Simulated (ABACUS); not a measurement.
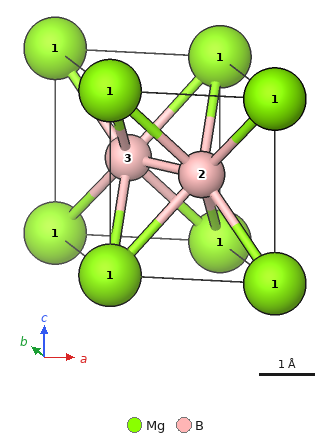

The structure (ball-and-stick view of the cell of the calculation, seen slightly off an axis; atoms are numbered from 1 in the order of the input). An atom can appear more than once, as a periodic image. Near neighbours in the periodic cell (some may lie outside the picture): Mg has 12 B at 2.51 Å; B has 3 B at 1.78 Å and 6 Mg at 2.51 Å.

## Band-structure run of MgB$_{2}$ (part 1 of 2)

MgB$_{2}$ (P6/mmm, 3 atoms in the cell), computed with Kohn-Sham DFT of a periodic cell, r2SCAN, SG15 ONCV 1.2 PBE, no spin polarisation (ABACUS 3.10.1).

The structure derives from an entry of the Crystallography Open Database.

**Log**
```
ABACUS v3.10.1

               Atomic-orbital Based Ab-initio Computation at UStc

 ------------------------------------------------------------------------------------

 READING GENERAL INFORMATION
                           global_out_dir = OUT.MgB2/
                           global_in_card = INPUT
                               pseudo_dir = ./
                              orbital_dir =
                                    DSIZE = 4
                                    GSIZE = 1

 READING UNITCELL INFORMATION
                                    ntype = 2
                  lattice constant (Bohr) = 1.88973
              lattice constant (Angstrom) = 1

 READING ATOM TYPE 1
                               atom label = Mg
                      L=0, number of zeta = 1
                      L=1, number of zeta = 1
                      L=2, number of zeta = 1
             number of atom for this type = 1

 READING ATOM TYPE 2
                               atom label = B
                      L=0, number of zeta = 1
                      L=1, number of zeta = 1
                      L=2, number of zeta = 1
             number of atom for this type = 2

                        TOTAL ATOM NUMBER = 3
DIRECT COORDINATES
    atom                   x                   y                   z     mag                  vx                  vy                  vz
taud_Mg1            0.0000000000        0.0000000000        0.0000000000  0.0000        0.0000000000        0.0000000000        0.0000000000
taud_B1            0.6666666667        0.3333333333        0.5000000000  0.0000        0.0000000000        0.0000000000        0.0000000000
taud_B2            0.3333333333        0.6666666667        0.5000000000  0.0000        0.0000000000        0.0000000000        0.0000000000

                          Volume (Bohr^3) = 195.952
                             Volume (A^3) = 29.0371

 Lattice vectors: (Cartesian coordinate: in unit of a_0)
               +3.085                  +0                  +0
              -1.5425            +2.67169                  +0
                   +0                  +0              +3.523
 Reciprocal vectors: (Cartesian coordinate: in unit of 2 pi/a_0)
            +0.324149           +0.187148                  -0
                   -0           +0.374295                  -0
                   +0                  -0           +0.283849
 The esolver type has been set to : ksdft_pw

                PAO radial cut off (Bohr) = 7

 Read in pseudopotential file is Mg_ONCV_PBE-1.2.upf
                     pseudopotential type = NC
          exchange-correlation functional = PBE
                 nonlocal core correction = 0
                        valence electrons = 10
                                     lmax = 1
                           number of zeta = 0
                     number of projectors = 4
                           L of projector = 0
                           L of projector = 0
                           L of projector = 1
                           L of projector = 1
 XC functional updated to : MGGA_X_R2SCAN+MGGA_C_R2SCAN
          exchange-correlation functional = MGGA_X_R2SCAN+MGGA_C_R2SCAN
                PAO radial cut off (Bohr) = 7

 Read in pseudopotential file is B_ONCV_PBE-1.2.upf
                     pseudopotential type = NC
          exchange-correlation functional = PBE
                 nonlocal core correction = 0
                        valence electrons = 3
                                     lmax = 1
                           number of zeta = 0
                     number of projectors = 4
                           L of projector = 0
                           L of projector = 0
                           L of projector = 1
                           L of projector = 1
 XC functional updated to : MGGA_X_R2SCAN+MGGA_C_R2SCAN
          exchange-correlation functional = MGGA_X_R2SCAN+MGGA_C_R2SCAN
     initial pseudo atomic orbital number = 0

 SETUP THE ELECTRONS NUMBER
            electron number of element Mg = 10
      total electron number of element Mg = 10
             electron number of element B = 3
       total electron number of element B = 6
            AUTOSET number of electrons:  = 16
                           occupied bands = 8
                                   NBANDS = 18
                                   NLOCAL = 27

%%%%%%%%%%%%%%%%%%%%%%%%%%%%%%%%%%%%%%%%%%%%%%%%%%%%%%%%%%%%%%%%%%%%%%%%%%%%%%%%%%%%%%%%%%%%%%%%%%%%%%%%%%
 Warning: the number of valence electrons in pseudopotential > 2 for Mg: [Ne] 3s2
 Pseudopotentials with additional electrons can yield (more) accurate outcomes, but may be less efficient.
 If you're confident that your chosen pseudopotential is appropriate, you can safely ignore this warning.
%%%%%%%%%%%%%%%%%%%%%%%%%%%%%%%%%%%%%%%%%%%%%%%%%%%%%%%%%%%%%%%%%%%%%%%%%%%%%%%%%%%%%%%%%%%%%%%%%%%%%%%%%%

 SETUP THE PLANE WAVE BASIS
 energy cutoff for charge/potential (unit:Ry) = 388
            fft grid for charge/potential = [ 40, 40, 45 ]
                        fft grid division = [ 1, 1, 1 ]
        big fft grid for charge/potential = [ 40, 40, 45 ]
                                     nbxx = 19200
                                     nrxx = 19200

 SETUP PLANE WAVES FOR CHARGE/POTENTIAL
                    number of plane waves = 25313
                         number of sticks = 913

 PARALLEL PW FOR CHARGE/POTENTIAL
     PROC   COLUMNS(POT)             PW
        1            228           6328
        2            228           6328
        3            229           6331
        4            228           6326
 --------------- sum -------------------
        4            913          25313
                            number of |g| = 1112
                                  max |g| = 35.0957
                                  min |g| = 0.140097

----------- Double Check Mixing Parameters Begin ------------
mixing_type: broyden
mixing_beta: 0.7
mixing_gg0: 1
mixing_gg0_min: 0.1
mixing_ndim: 8
----------- Double Check Mixing Parameters End ------------

 LATTICE VECTORS: (CARTESIAN COORDINATE: IN UNIT OF A0)
               +3.085                  +0                  +0
              -1.5425            +2.67169                  +0
                   +0                  +0              +3.523
                       right hand lattice = 1
                                   NORM_A = 3.085
                                   NORM_B = 3.085
                                   NORM_C = 3.523
                           ALPHA (DEGREE) = 90
                           BETA  (DEGREE) = 90
                           GAMMA (DEGREE) = 120

 The lattice vectors have been changed (STRU_SIMPLE.cif)

(for optimal symmetric configuration:)
                             BRAVAIS TYPE = 4
                     BRAVAIS LATTICE NAME = 04. Hexagonal cell
                                    ibrav = 4
                                    IBRAV = 4
                                  BRAVAIS = HEXAGONAL CELL
                       LATTICE CONSTANT A = 3.085
                                C/A RATIO = 1.14198
Original cell was already a primitive cell.
                        ROTATION MATRICES = 24
              PURE POINT GROUP OPERATIONS = 24
                   SPACE GROUP OPERATIONS = 24
                                       C2 = 7
                                       C3 = 2
                                       C4 = 0
                                       C6 = 2
                                       S1 = 7
                                       S3 = 2
                                       S4 = 0
                                       S6 = 2
                              POINT GROUP = D_6h
                                       C2 = 7
                                       C3 = 2
                                       C4 = 0
                                       C6 = 2
                                       S1 = 7
                                       S3 = 2
                                       S4 = 0
                                       S6 = 2
               POINT GROUP IN SPACE GROUP = D_6h

 SETUP K-POINTS
                                    nspin = 1
                   Input type of k points = Monkhorst-Pack(Gamma)
                                   nkstot = 180
                       right hand lattice = 1
(for reciprocal lattice: )
                             BRAVAIS TYPE = 4
                     BRAVAIS LATTICE NAME = 04. Hexagonal cell
                                    ibrav = 4
                       right hand lattice = 1
(for k-lattice: )
                             BRAVAIS TYPE = 4
                     BRAVAIS LATTICE NAME = 04. Hexagonal cell
                                    ibrav = 4
                       right hand lattice = 1
                        ROTATION MATRICES = 24
                               nkstot_ibz = 21
K-POINTS REDUCTION ACCORDING TO SYMMETRY
     IBZ    DIRECT_X    DIRECT_Y    DIRECT_Z  WEIGHT  ibz2bz
       1  0.00000000  0.00000000  0.00000000  0.0056       0
       2 -0.16666667  0.16666667  0.00000000  0.0333       1
       3 -0.33333333  0.33333333  0.00000000  0.0333       2
       4  0.50000000  0.50000000  0.00000000  0.0167       3
       5 -0.16666667  0.33333333  0.00000000  0.0333       7
       6  0.50000000  0.33333333  0.00000000  0.0667       8
       7  0.33333333  0.33333333  0.00000000  0.0111      14
       8  0.00000000  0.00000000  0.20000000  0.0111      36
       9 -0.16666667  0.16666667  0.20000000  0.0667      37
      10 -0.33333333  0.33333333  0.20000000  0.0667      38
      11  0.50000000  0.50000000  0.20000000  0.0333      39
      12 -0.16666667  0.33333333  0.20000000  0.0667      43
      13  0.50000000  0.33333333  0.20000000  0.1333      44
      14  0.33333333  0.33333333  0.20000000  0.0222      50
      15  0.00000000  0.00000000  0.40000000  0.0111      72
      16 -0.16666667  0.16666667  0.40000000  0.0667      73
      17 -0.33333333  0.33333333  0.40000000  0.0667      74
      18  0.50000000  0.50000000  0.40000000  0.0333      75
      19 -0.16666667  0.33333333  0.40000000  0.0667      79
      20  0.50000000  0.33333333  0.40000000  0.1333      80
      21  0.33333333  0.33333333  0.40000000  0.0222      86

                               nkstot now = 21
[... K-POINTS DIRECT COORDINATES: 21 rows ...]

           k-point number in this process = 21
       minimum distributed K point number = 21
[... stars of the k points ...]

[... K-POINTS CARTESIAN COORDINATES: 21 rows ...]

[... K-POINTS DIRECT COORDINATES: 21 rows ...]

 SETUP PLANE WAVES FOR WAVE FUNCTIONS
     energy cutoff for wavefunc (unit:Ry) = 97
              fft grid for wave functions = [ 40, 40, 45 ]
                    number of plane waves = 4421
                         number of sticks = 283

 PARALLEL PW FOR WAVE FUNCTIONS
     PROC   COLUMNS(POT)             PW
        1             71           1107
        2             70           1104
        3             71           1105
        4             71           1105
 --------------- sum -------------------
        4            283           4421

 SETUP NONLOCAL PSEUDOPOTENTIALS IN PLANE WAVE BASIS
 Mg non-local projectors:
 projector 1 L=0
 projector 2 L=0
 projector 3 L=1
 projector 4 L=1
 B non-local projectors:
 projector 1 L=0
 projector 2 L=0
 projector 3 L=1
 projector 4 L=1
      TOTAL NUMBER OF NONLOCAL PROJECTORS = 24

 Init Non-Local PseudoPotential table :
 Init Non-Local-Pseudopotential done.

                                     npwx = 821

 -------------------------------------------
 SELF-CONSISTENT
 -------------------------------------------
                                 init_chg = atomic

 PW ALGORITHM --------------- ION=   1  ELEC=   1--------------------------------

 Density error is 0.303555259711
                          Error Threshold = 0.01
----------------------------------------------------------
     Energy           Rydberg                 eV
----------------------------------------------------------
 E_KohnSham     -120.0424818522      -1633.2617552518
 E_Harris       -122.2305430815      -1663.0318555433
 E_Fermi        0.6606361990         8.9884166112
----------------------------------------------------------

 PW ALGORITHM --------------- ION=   1  ELEC=   2--------------------------------

 Density error is 0.00387550576455
                          Error Threshold = 0.00189722037319
----------------------------------------------------------
     Energy           Rydberg                 eV
----------------------------------------------------------
 E_KohnSham     -120.0979346732      -1634.0162295866
 E_Harris       -120.2589873339      -1636.2074634504
 E_Fermi        0.7088539514         9.6444527889
----------------------------------------------------------

 PW ALGORITHM --------------- ION=   1  ELEC=   3--------------------------------

 Density error is 0.00056181239128
                          Error Threshold = 2.42219110284e-05
----------------------------------------------------------
     Energy           Rydberg                 eV
----------------------------------------------------------
 E_KohnSham     -120.1015933860      -1634.0660089293
 E_Harris       -120.1316254429      -1634.4746160247
 E_Fermi        0.7105613144         9.6676826544
----------------------------------------------------------

 PW ALGORITHM --------------- ION=   1  ELEC=   4--------------------------------

 Density error is 2.47532378822e-05
                          Error Threshold = 3.5113274455e-06
----------------------------------------------------------
     Energy           Rydberg                 eV
----------------------------------------------------------
 E_KohnSham     -120.1017988872      -1634.0688049155
 E_Harris       -120.0786129544      -1633.7533441162
 E_Fermi        0.7100691575         9.6609865162
----------------------------------------------------------

 PW ALGORITHM --------------- ION=   1  ELEC=   5--------------------------------

 Density error is 8.97939239715e-07
                          Error Threshold = 1.54707736763e-07
----------------------------------------------------------
     Energy           Rydberg                 eV
```
